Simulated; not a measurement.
# A series of single points on Cu

System: Cu (2 atoms in the cell).
Method: DFT PBEsol, scalar-relativistic, plane waves, PAW, no spin polarisation.

The 7 runs differ only in the geometry, by a shift of atoms along one path in a fixed cell. The shift s is measured from run 4: Cu1 moves along the Cartesian direction (0.71, 0.71, 0.00), and Cu2 with it in fixed proportion. The structure derives from a Materials Project entry.

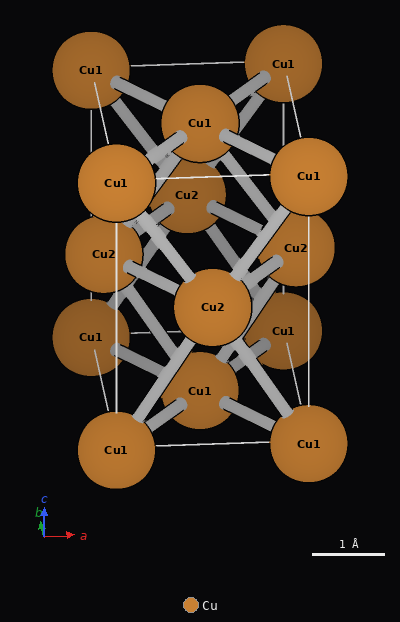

Figure 1. The structure of run 4 (ball-and-stick view of the cell 2 times as large as that of the calculation, set on its symmetry axes, seen at an oblique angle; atoms are numbered from 1 in the order of the input). An atom can appear more than once, as a periodic image.

## Input of run 4
```yaml
crystal:
  lattice:
    - [-1.4450917219, 1.4450917219, 1.3600072129]
    - [1.4450917219, -1.4450917219, 1.3600072129]
    - [2.8901834438, 2.8901834438, 0.0]
  atoms:
    - { symbol: Cu, position: [0.0, 0.0, 0.0110096144] }
    - { symbol: Cu, position: [0.5, 0.5, 0.4889903856] }
basis:
  ecutwfc: 420
kpoints:
  mp_grid: { grid: [26, 26, 14] }
hamiltonian:
  xc: pbesol
scf:
  occupations: { method: gaussian, width: 0.15 }
output:
  forces: true
  stress: true
  eigenvalues: true
```

Command:
```bash
dft run input.yaml --threads 2 --pin off --max-ram 5120MiB --backend cpu --events-out ev --progress --plain --runs-dir out
```

Run 2 differs from it as follows:
```diff
-    - { symbol: Cu, position: [0.0, 0.0, 0.0110096144] }
-    - { symbol: Cu, position: [0.5, 0.5, 0.4889903856] }
+    - { symbol: Cu, position: [0.0, 0.0, 0.0036698715] }
+    - { symbol: Cu, position: [0.5, 0.5, 0.4963301285] }
```

## Results, with one run withheld

| run | shift s of Cu1 (Å) | free energy per atom, from the lowest run given (meV) | pressure (GPa) | force along the path (eV/Å) |
| --- | --- | --- | --- | --- |
| 1 | −0.1650 | 115.56 | 6.67 | 4.301 |
| 2 | −0.0300 | ? | ? | ? |
| 3 | −0.0150 | 0.00 | 0.41 | −0.979 |
| 4 | 0.0000 | 9.22 | 0.92 | −1.481 |
| 5 | 0.0300 | 39.21 | 2.57 | −2.532 |
| 6 | 0.0450 | 60.28 | 3.71 | −3.091 |
| 7 | 0.0600 | 85.65 | 5.08 | −3.679 |

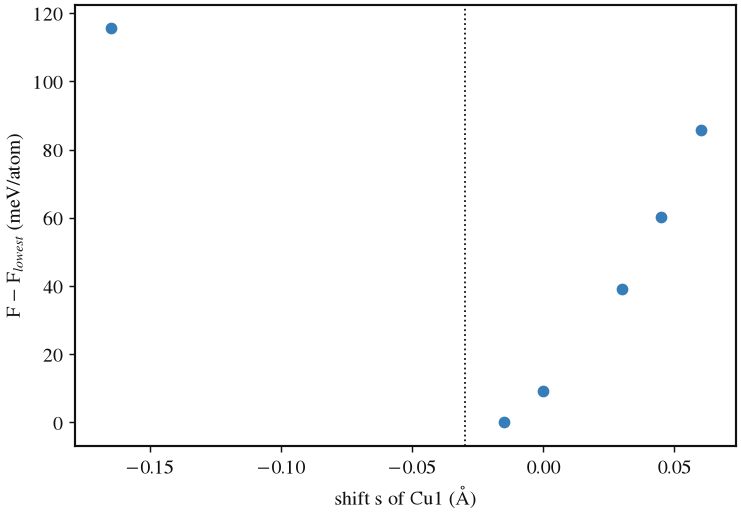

Figure 2. Free energy per atom of the runs given; the dotted line marks run 2.

What should run 2 give?

A cubic polynomial in the coordinate, fitted to the 6 runs given, misses them by at most 0.09 meV per atom. With x = s + 0.0075, it reads F = 4.1013 + 604.21 x + 8755.7 x² + 2707 x³ (meV per atom). At run 2 it gives −5.09 meV per atom, and the run itself gives −5.49. The slope of the fit gives a force −dF/ds of −0.429 eV/Å along the path (summed over the atoms that move), and the printed forces give −0.487 eV/Å. The fit has its minimum at s = −0.0426 Å.

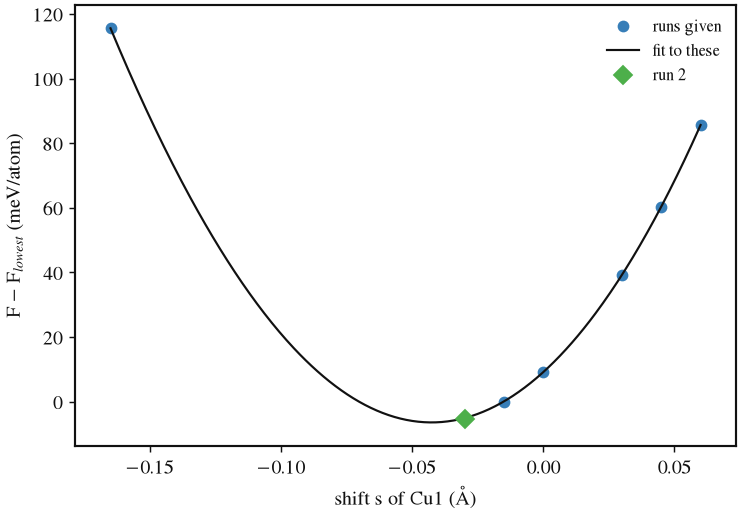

Figure 3. The fit and the withheld run.

## Output, shortened to warnings, some set-up lines, iterations and results (run 2)
```
Basis set: ecut = 420 eV, 451 PW (Γ), exchange–correlation on 36×36×60 points (8 copies of the dense FFT grid, shifted against one another)
Symmetry: 8 space group operations
k-points: 1464 of 9464
Initial density: superposition of atomic densities (neutral atoms: chi_scale 0, normalization atom), corrected by the library's trained network
[...]
SCF iter   1: F=—  HF=-13177.481306 eV  |F-HF|=—  |Δ(HF+E_count)|=         —  Δρ=2.17e-2  dr2=5.52e-2  ethr=1.77e-3  ⟨swp⟩=5.0  Hψ=123553  notcnv=0
SCF iter   2: F=—  HF=-13177.469545 eV  |F-HF|=—  |Δ(HF+E_count)|=   1.18e-2  Δρ=5.24e-3  dr2=3.60e-3  ethr=1.45e-4  ⟨swp⟩=2.3  Hψ=60026  notcnv=0  defer=24
SCF iter   3: F=—  HF=-13177.468817 eV  |F-HF|=—  |Δ(HF+E_count)|=   7.28e-4  Δρ=1.41e-3  dr2=2.59e-4  ethr=9.46e-6  ⟨swp⟩=1.1  Hψ=33619  notcnv=0  defer=26
SCF iter   4: F=—  HF=-13177.468719 eV  |F-HF|=—  |Δ(HF+E_count)|=   9.74e-5  Δρ=7.09e-5  dr2=1.41e-6  ethr=6.82e-7  ⟨swp⟩=2.4  Hψ=47915  notcnv=0  defer=28
SCF iter   5: F=—  HF=-13177.468720 eV  |F-HF|=—  |Δ(HF+E_count)|=   5.79e-7  Δρ=3.36e-5  dr2=1.80e-7  ethr=3.72e-9  ⟨swp⟩=2.0  Hψ=50344  notcnv=0  defer=28
SCF iter   6: F=-13177.468720 eV  HF=-13177.468720 eV  |F-HF|=6.15e-9  |Δ(HF+E_count)|=   9.88e-8  Δρ=7.06e-6  dr2=2.23e-9  ethr=2.63e-10  ⟨swp⟩=5.4  Hψ=147081  notcnv=0
SCF 1 converged in 6 iterations: F = -13177.468720 eV  dr2 = 2.23e-9
SCF converged after 6 iterations
Free energy (F): -13177.468720 eV
Harris-Foulkes:  -13177.468720 eV  (|F-HF|=6.15e-9)
Internal energy: -13177.461019 eV  (E = F + TS)
E sigma→0 (E₀):  -13177.464870 eV
Entropy (-TS):   -0.007701 eV (-3.851 meV/atom)
Fermi energy:    17.434937 eV
--- Per-component energies (eV) ---
  E_band       = -694.271122
  E_kinetic    = 601.205639
  E_local      = -7958.046994  (includes V_loc(G=0)·N_el)
  E_nonlocal   = 782.533767
  E_hartree    = 3504.567508
  E_xc         = -178.701675
  E_vxc        = -231.644382  (∫ρ·V_xc dr)
  E_paw        = -3251.930579  (= ΣΔE_a)
  E_vpaw       = -897.452327  (= ΣTr[D̂ρ^β])
  E_aug_tail   = 0.000467  (compensation charges beyond the density's cutoff)
  E_ewald      = -6677.501555
  E_core_change = 0.412404  (= ΣΔE_core)
  E_smearing   = -0.007701  (= −TS)
  E_closure    = -0.000000  (closes the sum)
  Σ components = -13177.468720   (vs F -13177.468720, Δ=0.00e0)
--- Forces (eV/Å), atoms counted from 1 ---
  atom   1  Cu    -0.17217510    -0.17217510     0.00000000
  atom   2  Cu     0.17217510     0.17217510     0.00000000
  max |Σ_I F_I| component: 0.00e0 eV/Å
--- Stress (GPa, compression-positive) ---
        0.080354       0.154223       0.000000
        0.154223       0.080354       0.000000
        0.000000      -0.000000       0.140836
  P = ⅓ Tr σ = 0.1005 GPa (1.005 kbar)
```

Cost: 7 timed runs behind this (PBEsol single point; inputs of 2 atoms) needed 35 to 40 s of wall time each (median 37 s), on 2 threads of Intel Xeon at 2.5 GHz (Skylake/Cascade Lake). The hosts were shared, and the program was a development build.
